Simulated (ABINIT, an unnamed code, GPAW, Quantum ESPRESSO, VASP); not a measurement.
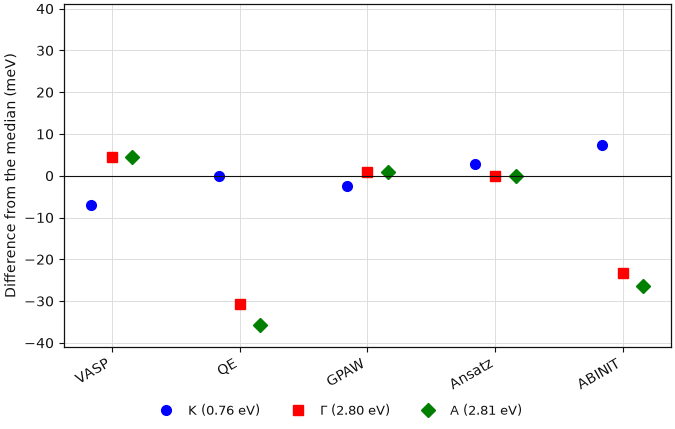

Lowest conduction level at each named k point, counted from the valence-band top at K, for WTe₂, space group P1, 6 atoms in the cell, atoms moved at random, drawn with an rms of 0.05 Å; a = 3.56 Å, b = 3.56 Å, c = 14.85 Å, α = 90.00°, β = 90.00°, γ = 120.00°. Five programs ran PBE (no spin polarisation, no spin-orbit coupling) on the same cell and 9×9×2 k mesh. The plot shows each result less the median of the plane-wave runs, which the legend gives. In reduced coordinates of the cell that was run, K is (0.333, 0.333, 0) and A is (0, 0, 0.5).

Q: What spread should one expect between these programs?

A: The plane-wave programs (unnamed code, GPAW, Quantum ESPRESSO, VASP and ABINIT) agree within 41 meV at these points; their potentials differ as well, also in the shells treated as valence.

```
         program         kind  valence electrons  K (eV)  Γ (eV)  A (eV)
            VASP  plane waves                 52   0.753   2.800   2.813
Quantum ESPRESSO  plane waves                 52   0.760   2.765   2.773
            GPAW  plane waves                 52   0.758   2.797   2.810
         unnamed  plane waves                 92   0.763   2.796   2.809
          ABINIT  plane waves                 52   0.767   2.772   2.782
```

Settings. VASP PAW PBE potentials, release 64 (W_sv, Te), 520 eV cutoff, Fermi-Dirac smearing of 0.05 eV (VASP 6.6.1). SSSP 1.3 efficiency PBE, 748 eV cutoff, Fermi-Dirac smearing of 0.05 eV (Quantum ESPRESSO). GPAW PAW data sets (gpaw-data 1.2.1), 600 eV cutoff, Fermi-Dirac smearing of 0.05 eV (GPAW). Unnamed-code PAW, 420 eV cutoff, Fermi-Dirac smearing of 0.05 eV (unnamed code). JTH PAW PBE v2.0, 435 eV cutoff, Fermi-Dirac smearing of 0.05 eV (ABINIT 10.8.3 (patched build)).

Spin-orbit coupling is left out, which matters for W and Te. LDA, GGA and most meta-GGA functionals understate gaps. The cell comes from a database of computed structures, and whether it is the stable form of this composition wasn't checked.

Time and hardware:

|  | unnamed code | GPAW | Quantum ESPRESSO | VASP | ABINIT |
| --- | --- | --- | --- | --- | --- |
| wall time | 40 s | – | – | – | – |
| run on | 2 threads | 1 thread | 1 thread | 1 core | 1 thread |
| processor | Arm Neoverse V1 | Arm Neoverse V2 | Arm Neoverse V1 | Intel Xeon Platinum 8488C (Sapphire Rapids) | Arm Neoverse N1 |
| launch command | `dft run input.yaml --threads 2 --pin off --max-ram 5120MiB --backend cpu --events-out ev --progress --plain --runs-dir out` | `OMP_NUM_THREADS=1 python run.py` | `OMP_NUM_THREADS=1 pw.x -in pw.in > pw.out` | `mpirun -np 1 vasp_std > vasp.out` | `abinit run.abi > log 2>&1` |

Time is that of a single run on a shared host, so it is rough. A run may also have computed things that aren't shown. The unnamed code was a development build. Quantum ESPRESSO was version 7.5.
